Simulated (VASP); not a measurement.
**Hf: 7 runs along one coordinate**

System: Hf (1 atom in the cell).
Method: Kohn-Sham DFT of a periodic cell, PBEsol, VASP PAW PBE potentials, recommended, no spin polarisation (VASP 6.6.1).

The 7 runs differ only in the geometry, by an even scaling of the cell at fixed fractional positions. The structure derives from an entry of the Crystallography Open Database.

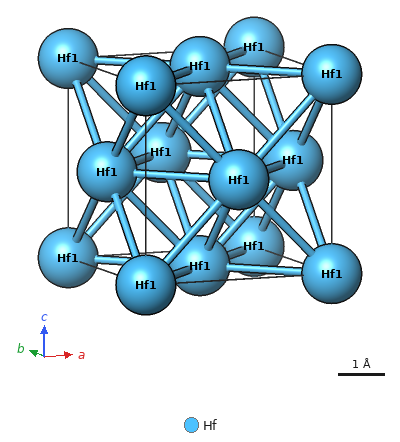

Figure 1. The structure of run 4 (ball-and-stick view of the cell 4 times as large as that of the calculation, set on its symmetry axes, seen slightly off an axis; atoms are numbered from 1 in the order of the input).

## INCAR of run 4
```
SYSTEM = Hf
ALGO = Normal ; EDIFF = 1E-7
ENCUT = 520 ; GGA = PS
ISIF = 2 ; ISMEAR = -1
LASPH = .TRUE. ; LCHARG = .FALSE.
LREAL = .FALSE. ; LWAVE = .FALSE.
NBANDS = 11 ; NELM = 80
PREC = Accurate ; SIGMA = 0.05
```

## KPOINTS of run 4
```
k-points
0
G
  10 10 10
  0 0 0
```

## POSCAR of run 4
```
Hf
1.0
    0.0000000000      2.2200000000      2.2200000000
    2.2200000000      0.0000000000      2.2200000000
    2.2200000000      2.2200000000      0.0000000000
Hf
1
Direct
    0.0000000000      0.0000000000      0.0000000000
```

Command:
```bash
cat potpaw_PBE.64/Hf_pv/POTCAR > POTCAR
mpirun -np 1 vasp_std > vasp.out
```

Run 6 differs from it as follows:
```diff
-    0.0000000000      2.2200000000      2.2200000000
-    2.2200000000      0.0000000000      2.2200000000
-    2.2200000000      2.2200000000      0.0000000000
+    0.0000000000      2.2492138765      2.2492138765
+    2.2492138765      0.0000000000      2.2492138765
+    2.2492138765      2.2492138765      0.0000000000
```

## Results, with one run withheld

| run | volume per atom (Å³) | free energy per atom, from the lowest run given (meV) | pressure (GPa) |
| --- | --- | --- | --- |
| 1 | 20.569 | 14.41 | 5.25 |
| 2 | 21.007 | 3.72 | 2.57 |
| 3 | 21.444 | 0.00 | 0.13 |
| 4 | 21.882 | 2.63 | −2.07 |
| 5 | 22.320 | 11.00 | −4.07 |
| 6 | 22.757 | ? | ? |
| 7 | 23.195 | 42.75 | −7.49 |

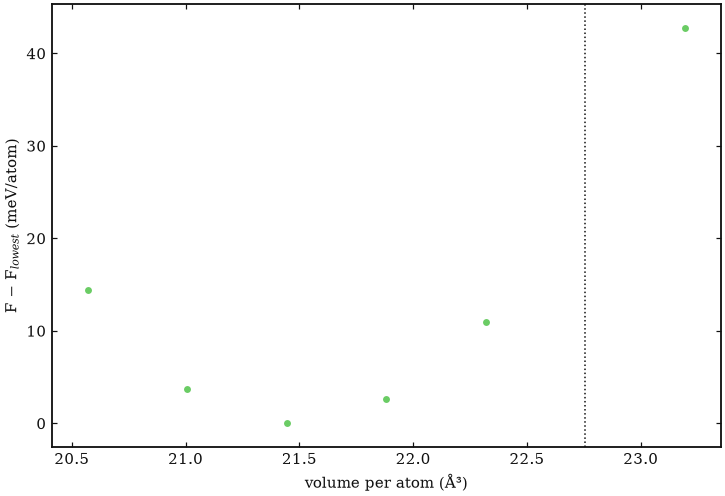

Figure 2. Free energy per atom of the runs given; the dotted line marks run 6.

What should run 6 give?

A cubic polynomial in V^(−2/3) (the Birch–Murnaghan form), fitted to the 6 runs given, misses them by at most 0.01 meV per atom. With x = V^(−2/3) − 0.12851 Å⁻², it reads F = 0.86308 − 1878.7 x + 1.0161e+06 x² − 3.6114e+05 x³ (meV per atom). At run 6 it gives 24.51 meV per atom, and the run itself gives 24.54. The slope of the fit gives a pressure −dF/dV of −5.84 GPa there, and the run prints −5.87 GPa. The fit has its minimum at 21.474 Å³ per atom, where V d²F/dV² gives 113 GPa: the bulk modulus at this level, since symmetry fixes the shape and the positions.

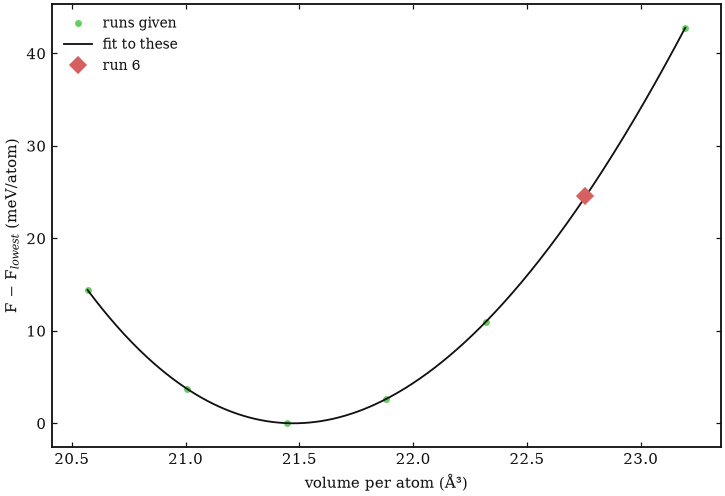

Figure 3. The fit and the withheld run.

## OSZICAR and lines of OUTCAR (run 6)
```
N       E                     dE             d eps       ncg     rms          rms(c)
DAV:   1     0.121205201733E+02    0.12121E+02   -0.56882E+03  1034   0.832E+02
DAV:   2    -0.103684693532E+02   -0.22489E+02   -0.21853E+02  1340   0.155E+02
DAV:   3    -0.108038487626E+02   -0.43538E+00   -0.42999E+00  1310   0.148E+01
DAV:   4    -0.108054863748E+02   -0.16376E-02   -0.16374E-02  1162   0.109E+00
DAV:   5    -0.108054959439E+02   -0.95691E-05   -0.95692E-05  1294   0.753E-02    0.458E+01
DAV:   6    -0.105164463033E+02    0.28905E+00   -0.23733E-01  1154   0.354E+00    0.269E+01
DAV:   7    -0.104216811923E+02    0.94765E-01   -0.33684E-01  1202   0.410E+00    0.116E+00
DAV:   8    -0.104171673408E+02    0.45139E-02   -0.26321E-02  1145   0.112E+00    0.220E-01
DAV:   9    -0.104172071369E+02   -0.39796E-04   -0.44964E-04  1234   0.167E-01    0.532E-02
DAV:  10    -0.104172071202E+02    0.16789E-07   -0.23035E-05  1191   0.353E-02    0.425E-02
DAV:  11    -0.104172065755E+02    0.54464E-06   -0.43117E-06  1228   0.153E-02    0.329E-03
DAV:  12    -0.104172065991E+02   -0.23629E-07   -0.57019E-08   830   0.229E-03
   1 F= -.10417207E+02 E0= -.10411054E+02  d E =-.123054E-01
[... from OUTCAR:]
  free energy    TOTEN  =       -10.41720660 eV
  energy without entropy =      -10.40490120  energy(sigma->0) =      -10.41105390
 E-fermi :   4.4734     XC(G=0): -11.3143     alpha+bet :-11.7253
  free  energy   TOTEN  =       -10.4172065991 eV
  energy  without entropy=      -10.4049011999  energy(sigma->0) =      -10.41105390
```

Notes: Spin–orbit coupling is left out, which matters for Hf.

Wall time of the runs: PBEsol equation of state (6 runs), 14 to 15 s each; PBEsol single point, 14 s. They ran on one MPI rank of AMD EPYC 7R43 (Zen 3). Each time covers all that its run computed. The hosts were shared with other jobs.
